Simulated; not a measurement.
**Run report: GeSi$_{7}$, geometry relaxation (part 2 of 2)**

GeSi$_{7}$ (P-43m, 8 atoms in the cell); DFT PBEsol, scalar-relativistic, plane waves, PAW, no spin polarisation; cutoff 420 eV, 8×8×8 k-mesh, Gaussian smearing of 0.01 eV. The structure derives from a Materials Project entry.

Geometry of the input (Å; fractional positions):
```
5.4654  0.0000  0.0000
0.0000  5.4654  0.0000
0.0000  0.0000  5.4654
Si 0.2526  0.2526  0.2526
Si 0.0000  0.5000  0.5000
Si 0.5000  0.5000  0.0000
Si 0.5000  0.0000  0.5000
Si 0.7474  0.2526  0.7474
Si 0.7474  0.7474  0.2526
Si 0.2526  0.7474  0.7474
Ge 0.0000  0.0000  0.0000
```

Output, continued
```
--- Per-component energies (eV) ---
  E_band       = -133.678134
  E_kinetic    = 393.448223
  E_local      = -3218.246865  (includes V_loc(G=0)·N_el)
  E_nonlocal   = 602.947907
  E_hartree    = 1406.161708
  E_xc         = -457.692024
  E_vxc        = -392.532599  (∫ρ·V_xc dr)
  E_paw        = -5472.196062  (= ΣΔE_a)
  E_vpaw       = -331.618846  (= ΣTr[D̂ρ^β])
  E_aug_tail   = 0.000324  (compensation charges beyond the density's cutoff)
  E_ewald      = -1859.468380
  E_core_change = 1.138861  (= ΣΔE_core)
  E_smearing   = -0.000000  (= −TS)
  E_closure    = -0.000000  (closes the sum)
  Σ components = -8603.906308   (vs F -8603.906308, Δ=0.00e0)
--- Forces (eV/Å), atoms counted from 1 ---
  atom   1  Si    -0.00035075    -0.00035075    -0.00035075
  atom   2  Si     0.00000000     0.00000000    -0.00000000
  atom   3  Si    -0.00000000     0.00000000    -0.00000000
  atom   4  Si    -0.00000000     0.00000000    -0.00000000
  atom   5  Si     0.00035075    -0.00035075     0.00035075
  atom   6  Si     0.00035075     0.00035075    -0.00035075
  atom   7  Si    -0.00035075     0.00035075     0.00035075
  atom   8  Ge    -0.00000000     0.00000000    -0.00000000
  max |Σ_I F_I| component: 1.02e-16 eV/Å
--- Stress (GPa, compression-positive) ---
       -0.000381      -0.000000       0.000000
       -0.000000      -0.000381       0.000000
        0.000000      -0.000000      -0.000381
  P = ⅓ Tr σ = -0.0004 GPa (-0.004 kbar)
--- Band table (eV; the first three rows and the last of 35) ---
  k-point 0: bands = ["-17.6640", "-17.6640", "-17.6640", "-17.6383", "-17.6383", "-5.6101", "-1.9481", "-1.3839", "-1.3839", "-1.3603", "-1.3603", "-1.3603", "3.5706", "3.5706", "3.5706", "3.6178", "3.6178", "3.6178", "6.4896", "6.4896", "6.4896", "6.7684", "7.1560", "7.1560", "7.1560", "7.2186", "7.2186", "9.0252", "9.0252"]
  k-point 1: bands = ["-17.6640", "-17.6640", "-17.6640", "-17.6383", "-17.6382", "-5.5426", "-2.4484", "-1.7086", "-1.3633", "-1.3374", "-1.3374", "-0.4339", "3.3958", "3.4020", "3.4020", "3.4152", "3.6587", "3.6587", "6.0244", "6.2275", "6.2275", "6.9040", "7.2696", "7.5083", "7.5083", "7.5319", "7.5656", "8.8544", "9.3804"]
  k-point 2: bands = ["-17.6640", "-17.6640", "-17.6640", "-17.6383", "-17.6382", "-5.3409", "-3.2348", "-1.6818", "-1.3114", "-1.2795", "-1.2795", "0.6171", "3.0187", "3.0201", "3.0201", "3.0392", "3.8436", "3.8436", "5.0668", "5.6757", "5.6757", "6.9880", "7.8778", "8.2882", "8.4079", "8.4079", "8.4447", "8.4777", "10.1851"]
  k-point 34: bands = ["-17.6641", "-17.6641", "-17.6641", "-17.6380", "-17.6380", "-3.6325", "-3.1739", "-3.1739", "-3.1739", "-0.7906", "-0.5071", "-0.5071", "-0.5071", "5.1606", "5.1606", "5.2130", "5.2130", "5.2130", "5.3905", "5.3905", "5.3905", "7.4543", "7.9080", "7.9080", "7.9080", "9.6711", "9.6711", "9.6711", "9.8393"]
--- Relaxed structure (3 steps of the walk, 3 accepted, 1 SCFs on fresh bases) ---
  F+E_penalty+E_count = -8603.90630793 eV   max|allowed force component| = 3.507e-4 eV/Å   (the final SCF, on the basis selected at the relaxed cell)
  cell:  # Å, volume = 162.6977 Å³
    - [5.459176819114611, -1.0592614694129795e-33, -3.659266894335748e-33]
    - [-8.666684749742561e-34, 5.459176819114611, -7.51112678311022e-33]
    - [-1.6049416203226963e-33, -8.024708101613482e-33, 5.459176819114611]
  atoms:
    - { symbol: Si, position: [0.252597681565643, 0.252597681565643, 0.252597681565643] }
    - { symbol: Si, position: [6.199244053944207e-22, 0.5, 0.5] }
    - { symbol: Si, position: [0.5, 0.5, -3.099622026973479e-22] }
    - { symbol: Si, position: [0.5, -6.199244053948066e-22, 0.5] }
    - { symbol: Si, position: [0.7474023184343573, 0.252597681565643, 0.7474023184343573] }
    - { symbol: Si, position: [0.7474023184343573, 0.7474023184343573, 0.252597681565643] }
    - { symbol: Si, position: [0.252597681565643, 0.7474023184343573, 0.7474023184343573] }
    - { symbol: Ge, position: [6.199244053942562e-22, -6.199244053949036e-22, -3.099622026973568e-22] }
```

Trajectory as extended XYZ (Å, eV, eV/Å), 4 frames, from step=1 to step=4
```
8
Lattice="5.4654 0.0000 0.0000 0.0000 5.4654 0.0000 0.0000 0.0000 5.4654" Properties=species:S:1:pos:R:3:forces:R:3 step=1 energy=-8603.90578 pressure_GPa=-0.31
Si    1.3806    1.3806    1.3806   -0.0017  -0.0017  -0.0017
Si    0.0000    2.7327    2.7327    0.0000   0.0000   0.0000
Si    2.7327    2.7327    0.0000    0.0000   0.0000   0.0000
Si    2.7327    0.0000    2.7327    0.0000   0.0000   0.0000
Si    4.0848    1.3806    4.0848    0.0017  -0.0017   0.0017
Si    4.0848    4.0848    1.3806    0.0017   0.0017  -0.0017
Si    1.3806    4.0848    4.0848   -0.0017   0.0017   0.0017
Ge    0.0000    0.0000    0.0000    0.0000   0.0000   0.0000
8
Lattice="5.4603 0.0000 0.0000 0.0000 5.4603 0.0000 0.0000 0.0000 5.4603" Properties=species:S:1:pos:R:3:forces:R:3 step=2 energy=-8603.90638 pressure_GPa=-0.06
Si    1.3792    1.3792    1.3792    0.0011   0.0011   0.0011
Si    0.0000    2.7302    2.7302    0.0000   0.0000   0.0000
Si    2.7302    2.7302    0.0000    0.0000   0.0000   0.0000
Si    2.7302    0.0000    2.7302    0.0000   0.0000   0.0000
Si    4.0812    1.3792    4.0812   -0.0011   0.0011  -0.0011
Si    4.0812    4.0812    1.3792   -0.0011  -0.0011   0.0011
Si    1.3792    4.0812    4.0812    0.0011  -0.0011  -0.0011
Ge    0.0000    0.0000    0.0000    0.0000   0.0000   0.0000
8
Lattice="5.4592 0.0000 0.0000 0.0000 5.4592 0.0000 0.0000 0.0000 5.4592" Properties=species:S:1:pos:R:3:forces:R:3 step=3 energy=-8603.90641 pressure_GPa=0.00
Si    1.3790    1.3790    1.3790   -0.0004  -0.0004  -0.0004
Si    0.0000    2.7296    2.7296    0.0000   0.0000   0.0000
Si    2.7296    2.7296    0.0000    0.0000   0.0000   0.0000
Si    2.7296    0.0000    2.7296    0.0000   0.0000   0.0000
Si    4.0802    1.3790    4.0802    0.0004  -0.0004   0.0004
Si    4.0802    4.0802    1.3790    0.0004   0.0004  -0.0004
Si    1.3790    4.0802    4.0802   -0.0004   0.0004   0.0004
Ge    0.0000    0.0000    0.0000    0.0000   0.0000   0.0000
8
Lattice="5.4592 0.0000 0.0000 0.0000 5.4592 0.0000 0.0000 0.0000 5.4592" Properties=species:S:1:pos:R:3:forces:R:3 step=4 energy=-8603.90631 pressure_GPa=-0.00
Si    1.3790    1.3790    1.3790   -0.0004  -0.0004  -0.0004
Si    0.0000    2.7296    2.7296    0.0000   0.0000   0.0000
Si    2.7296    2.7296    0.0000    0.0000   0.0000   0.0000
Si    2.7296    0.0000    2.7296    0.0000   0.0000   0.0000
Si    4.0802    1.3790    4.0802    0.0004  -0.0004   0.0004
Si    4.0802    4.0802    1.3790    0.0004   0.0004  -0.0004
Si    1.3790    4.0802    4.0802   -0.0004   0.0004   0.0004
Ge    0.0000    0.0000    0.0000    0.0000   0.0000   0.0000
```

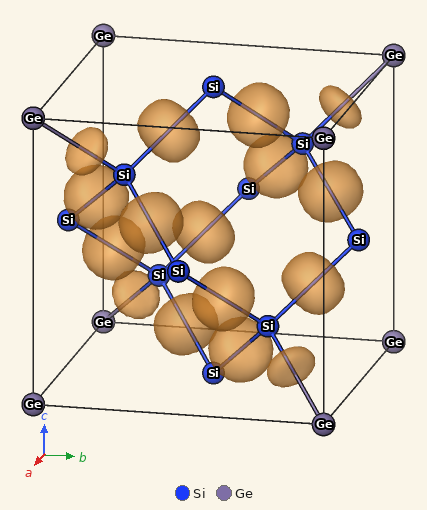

**Figure 1.** Isosurface of the electron localisation function at 0.85 (orange), seen at an oblique angle. Only the valence region is drawn (cores and ρ < 0.01 e/Å³ removed). Sticks mark near contacts. The outline is the cell set on symmetry axes. Along the contacts the grid gives the following. Si–Si (2.36 Å): the ELF peaks at about 0.95 between the atoms, which marks a shared electron pair. The plotted fields are those of the smooth pseudo-waves, so they aren't physical inside the PAW spheres.

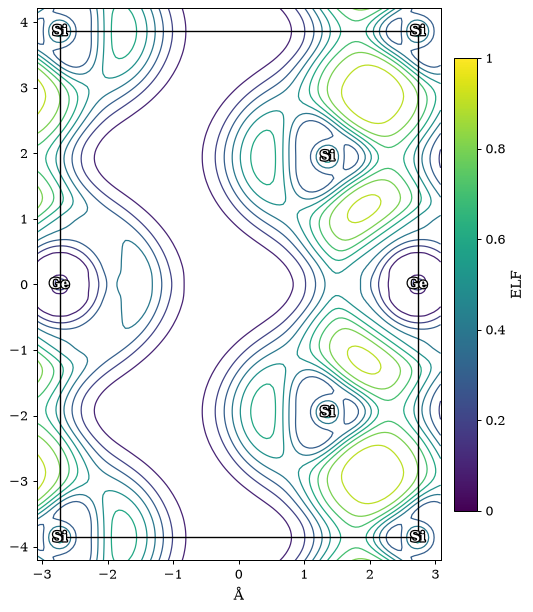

**Figure 2.** ELF on the (101) plane of the conventional cell. The section cuts through Si and Ge sites. Si–Ge (2.39 Å): the ELF peaks at about 0.90 between the atoms (a covalent bond).

Key numbers

- outcome: converged
- space group (tolerance 0.01 Å): P-43m (215)
- electrons treated: 42
- free energy: −8603.9063 eV
- Fermi energy: 6.629 eV
- gap on the k-point mesh: 0.28 eV
- pressure: 0.00 GPa
- final volume: 162.70 Å³
- largest force (length of the vector) at the end: 0.001 eV/Å
- final cell: a = 5.459 Å, b = 5.459 Å, c = 5.459 Å, α = 90.00°, β = 90.00°, γ = 90.00°
- wall time: 8.9 s (CPU time 34 s)
- peak memory: 0.56 GiB
